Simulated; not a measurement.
The structure in question:

```cif
data_structure
_symmetry_space_group_name_H-M 'P 1'
_symmetry_Int_Tables_number 1
_cell_length_a 5.5055
_cell_length_b 5.5014
_cell_length_c 5.5125
_cell_angle_alpha 90.002
_cell_angle_beta 89.954
_cell_angle_gamma 90.567
_cell_volume 166.95
loop_
_atom_site_label
_atom_site_type_symbol
_atom_site_fract_x
_atom_site_fract_y
_atom_site_fract_z
_atom_site_occupancy
P1 P 0.01021 0.49210 0.01784 1
P2 P 0.51021 0.99210 0.01784 1
P3 P 0.51021 0.49210 0.51784 1
Ga1 Ga 0.75000 0.25000 0.25000 1
P4 P 0.01021 0.99210 0.51784 1
Ga2 Ga 0.25000 0.75000 0.25000 1
Ga3 Ga 0.25000 0.25000 0.75000 1
Ga4 Ga 0.75000 0.75000 0.75000 1
```

Q: What does this file describe?

A: The compound is GaP. The structure is triclinic, space group P1. It is a distorted form of a face-centred cubic structure, space group F-43m (No. 216) within 0.25 Å: zinc blende (sphalerite type). Cell content 4 Ga, 4 P; Z = 4. The polyhedra are GaP4 tetrahedra; they share corners. Each P has four Ga in a distorted tetrahedral arrangement at 2.31 to 2.51 Å. About every Ga there are four P in a distorted tetrahedral arrangement at 2.31 to 2.51 Å. The bonds build a three-dimensional framework.

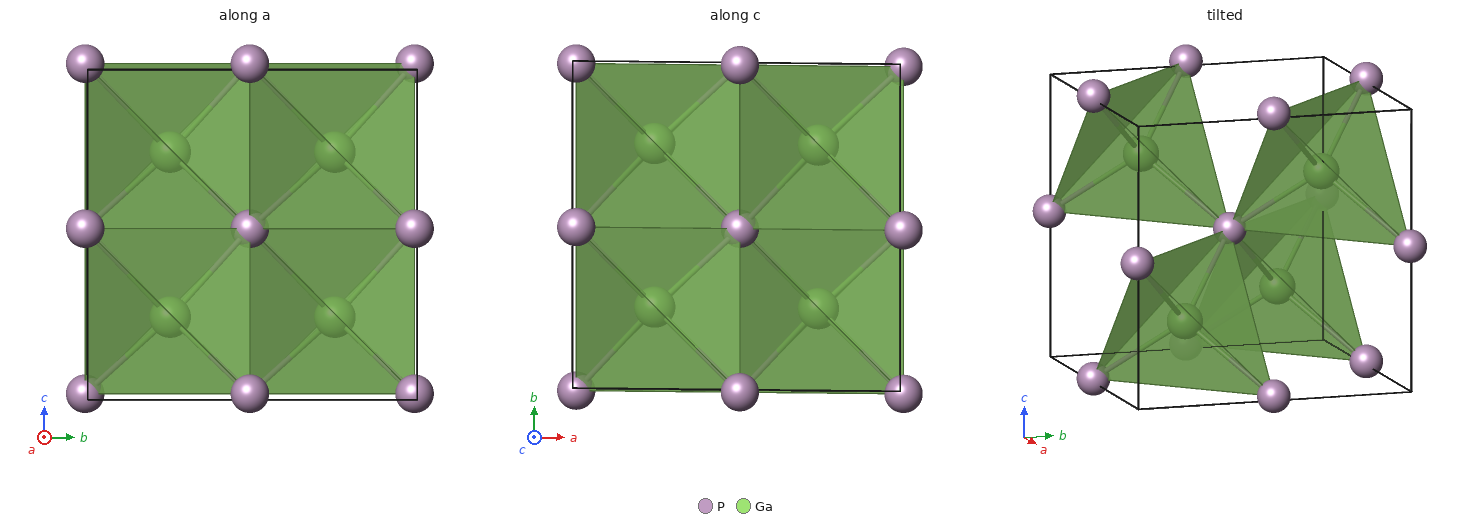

Polyhedral representation of a periodic structure, projected along the a axis, along the c axis and slightly off an axis. The frame is the drawn cell (a repeat of the simulation cell); atoms at its boundary are shown with their periodic copies.

It goes back to a structure as deposited in the Crystallography Open Database. The cell was then strained or its atoms displaced on purpose. It went into a calculation with the program.

At this level of theory the cell isn't at rest (force components up to 0.9 eV/Å), so its distances can differ from those at equilibrium, the more so the softer the solid.

Timing: the PBEsol single point behind this (2 atoms in its input) took 27 s of wall time on one thread (processor not recorded). Command: `dft run input.yaml --threads 1 --pin off --max-ram 1331MiB --backend cpu --events-out ev --progress --plain --runs-dir out`. The program was a development build.
